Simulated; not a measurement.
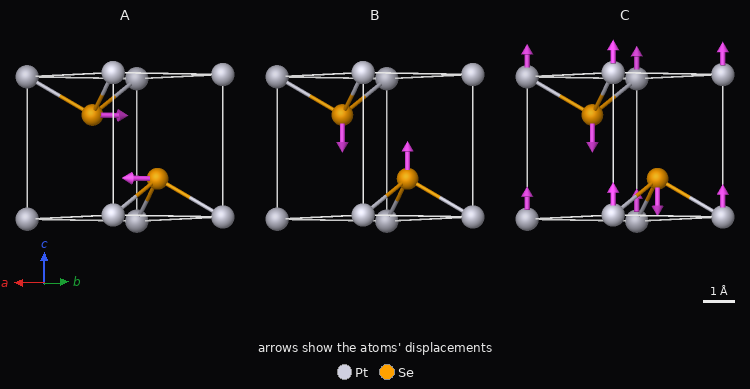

Modes of crystalline PtSe2 relaxed at 5 GPa, space group P-3m1 (No. 164), at the zone centre (one member of each degenerate set). Displacements are drawn as pink arrows; their common scale and sign are arbitrary. A ball-and-stick model of the cell of the calculation, seen from a free direction.

These are results of an electronic-structure code, DFT PBEsol, scalar-relativistic, plane waves, PAW, not measurements.

The frequencies depend somewhat on the k-mesh and the smearing.

Which are infrared-active and which Raman-active?

Answer. A is E_g, Raman-active by symmetry (162 cm⁻¹). B is A₁g, Raman-active by symmetry (216 cm⁻¹). C is A₂u, infrared-active by symmetry (220 cm⁻¹). The crystal has a centre of inversion, so no mode is both. In a metal the free carriers screen the infrared response.

Timing: the PBEsol phonon run behind this took 2.9 min on one thread of Intel Xeon Platinum 8488C (Sapphire Rapids), with a peak memory of 1.8 GiB. The host was shared with other jobs. The program was a development build.
